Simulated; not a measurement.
**Mending a single-point calculation on Al2Cu**

System: Al2Cu (6 atoms in the cell).
Method of the first run: DFT, PBE, plane waves, PAW.

The structure derives from an entry of the Crystallography Open Database. Text and figures count atoms from 1; the logs count them from 0 in places.

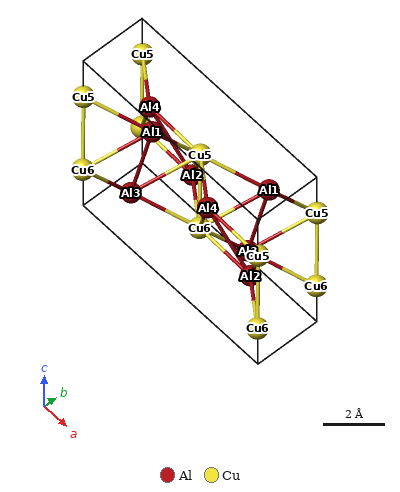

Figure 1. The structure (ball-and-stick view of the cell 2 times as large as that of the calculation, set on its symmetry axes, seen slightly off an axis; atoms are numbered from 1 in the order of the input).

## Input, the first run
```yaml
crystal:
  lattice:
    - [-3.0261888817, 3.0261888817, 2.4416174502]
    - [3.0261888817, -3.0261888817, 2.4416174502]
    - [3.0261888817, 3.0261888817, -2.4416174502]
  atoms:
    - { symbol: Al, position: [0.1553165009, 0.6553165009, 0.8174423684] }
    - { symbol: Al, position: [0.6553165009, 0.8378741325, 0.5] }
    - { symbol: Al, position: [0.8446834991, 0.3446834991, 0.1825576316] }
    - { symbol: Al, position: [0.3446834991, 0.1621258675, 0.5] }
    - { symbol: Cu, position: [0.75, 0.7574350944, 0.0074350944] }
    - { symbol: Cu, position: [0.25, 0.2425649056, -0.0074350944] }
basis:
  ecutwfc: 420
kpoints:
  mp_grid: { grid: [12, 12, 12] }
hamiltonian:
  xc: pbe
scf:
  occupations: { method: gaussian, width: 0.15 }
  mixing_beta: 0.3
  max_iter: 100
output:
  forces: true
  eigenvalues: true
  stress: true
```

Command:
```bash
dft run input.yaml --threads 2 --pin off --max-ram 5120MiB --backend cpu --events-out ev --progress --plain --runs-dir out
```

Hardware: 2 threads of Arm Neoverse V2, 24 GiB of memory available, shared host.

## Output (the first run)
```
Error: YAML parse error: error: line 21 column 3: unknown field `mixing_beta`, expected one of max_iter, algorithm, n_extra_bands, self_checks, convergence, lower_state_search, omitted_lower_state_checks, lower_solution_reach, mixing, occupations, eigensolver, initial_density, exx
  --> <input>:21:3
   |
19 | scf:
20 |   occupations: { method: gaussian, width: 0.15 }
21 |   mixing_beta: 0.3
   |   ^ unknown field `mixing_beta`, expected one of max_iter, algorithm, n_extra_bands, self_checks, convergence, lower_state_search, omitted_lower_state_checks, lower_solution_reach, mixing, occupations, eigensolver, initial_density, exx
22 |   max_iter: 100
23 | output:
   |
```

Question: What should be changed in this input?

Answer: This input holds a deliberate fault: a keyword of another program (`scf.mixing_beta`). The program refused the input: “YAML parse error: error: line 21 column 3: unknown field `mixing_beta`, expected one of max_iter, algorithm, n_extra_bands, self_checks, convergence, lower_state_search, omitted_lower_state_checks, lower_solution_reach, mixing, occupations, eigensolver, initial_density, exx --> <input>:21:3 | 19 | scf: 20 | …”

A run of the same system that converges differs from this input as follows (lines with − go, lines with + come):
```diff
-  mixing_beta: 0.3
-  max_iter: 100
```

## Output, shortened to warnings, some set-up lines, iterations and results (the second run)
```
Basis set: ecut = 420 eV, 1713 PW (Γ), exchange–correlation on 72×72×72 points (8 copies of the dense FFT grid, shifted against one another)
Symmetry: 4 space group operations
k-points: 476 of 1728
Initial density: superposition of atomic densities (neutral atoms: chi_scale 0, normalization atom), corrected by the library's trained network
[...]
SCF iter   1: F=—  HF=-15401.332200 eV  |F-HF|=—  |Δ(HF+E_count)|=         —  Δρ=4.96e-3  dr2=1.81e-2  ethr=1.77e-3  ⟨swp⟩=7.6  Hψ=72393  notcnv=0
SCF iter   2: F=—  HF=-15401.331166 eV  |F-HF|=—  |Δ(HF+E_count)|=   1.03e-3  Δρ=1.23e-3  dr2=1.29e-3  ethr=3.63e-5  ⟨swp⟩=2.5  Hψ=24695  notcnv=0  defer=1
SCF iter   3: F=—  HF=-15401.330810 eV  |F-HF|=—  |Δ(HF+E_count)|=   3.56e-4  Δρ=8.29e-4  dr2=1.10e-3  ethr=2.58e-6  ⟨swp⟩=2.2  Hψ=22386  notcnv=0  defer=1
SCF iter   4: F=—  HF=-15401.330680 eV  |F-HF|=—  |Δ(HF+E_count)|=   1.30e-4  Δρ=2.51e-4  dr2=1.23e-4  ethr=2.20e-6  ⟨swp⟩=2.3  Hψ=20659  notcnv=0  defer=1
SCF iter   5: F=—  HF=-15401.330661 eV  |F-HF|=—  |Δ(HF+E_count)|=   1.90e-5  Δρ=8.20e-5  dr2=4.58e-6  ethr=2.46e-7  ⟨swp⟩=2.1  Hψ=19584  notcnv=0  defer=1
SCF iter   6: F=—  HF=-15401.330659 eV  |F-HF|=—  |Δ(HF+E_count)|=   1.66e-6  Δρ=9.64e-6  dr2=8.80e-8  ethr=2.00e-10  ⟨swp⟩=6.6  Hψ=74887  notcnv=0
SCF iter   7: F=-15401.330659 eV  HF=-15401.330659 eV  |F-HF|=2.29e-8  |Δ(HF+E_count)|=   3.68e-9  Δρ=5.67e-6  dr2=1.86e-8  ethr=1.76e-10  ⟨swp⟩=2.0  Hψ=48480  notcnv=0
SCF 1 converged in 7 iterations: F = -15401.330659 eV  dr2 = 1.86e-8
SCF converged after 7 iterations
Free energy (F): -15401.330659 eV
Harris-Foulkes:  -15401.330659 eV  (|F-HF|=2.29e-8)
Internal energy: -15401.307487 eV  (E = F + TS)
E sigma→0 (E₀):  -15401.319073 eV
Entropy (-TS):   -0.023173 eV (-3.862 meV/atom)
Fermi energy:    10.339940 eV
--- Per-component energies (eV) ---
  E_band       = -931.055443
  E_kinetic    = 690.988332
  E_local      = -12427.901669  (includes V_loc(G=0)·N_el)
  E_nonlocal   = 809.192984
  E_hartree    = 5623.680394
  E_xc         = -340.084111
  E_vxc        = -349.773476  (∫ρ·V_xc dr)
  E_paw        = -5185.438961  (= ΣΔE_a)
  E_vpaw       = -900.904576  (= ΣTr[D̂ρ^β])
  E_aug_tail   = 0.000585  (compensation charges beyond the density's cutoff)
  E_ewald      = -4571.745041
  E_smearing   = -0.023173  (= −TS)
  E_closure    = -0.000000  (closes the sum)
  Σ components = -15401.330659   (vs F -15401.330659, Δ=0.00e0)
--- Forces (eV/Å), atoms counted from 1 ---
  atom   1  Al    -0.01853814    -0.01080635     0.03103985
  atom   2  Al     0.01853814    -0.01080635     0.03103985
  atom   3  Al     0.01853814     0.01080635    -0.03103985
  atom   4  Al    -0.01853814     0.01080635    -0.03103985
  atom   5  Cu    -0.19894382     0.00000000     0.00000000
  atom   6  Cu     0.19894382     0.00000000     0.00000000
  max |Σ_I F_I| component: 0.00e0 eV/Å
--- Stress (GPa, compression-positive) ---
        0.244074       0.000000       0.000000
        0.000000       0.195828      -0.353622
        0.000000      -0.353622      -0.090744
  P = ⅓ Tr σ = 0.1164 GPa (1.164 kbar)
```

## The two runs side by side

| quantity | the first run | the second run |
| --- | --- | --- |
| outcome | refused | converged |
| free energy per atom (eV) | – | −2566.8884 |
| gap on the mesh (eV) | – | 0.00 |
| pressure (GPa) | – | 0.12 |
| volume per atom (Å³) | – | 14.91 |
| largest force (eV/Å) | – | 0.199 |
| SCF iterations | – | 7 |
| irreducible k-points | – | 476 |
| plane waves at Γ | – | 1713 |
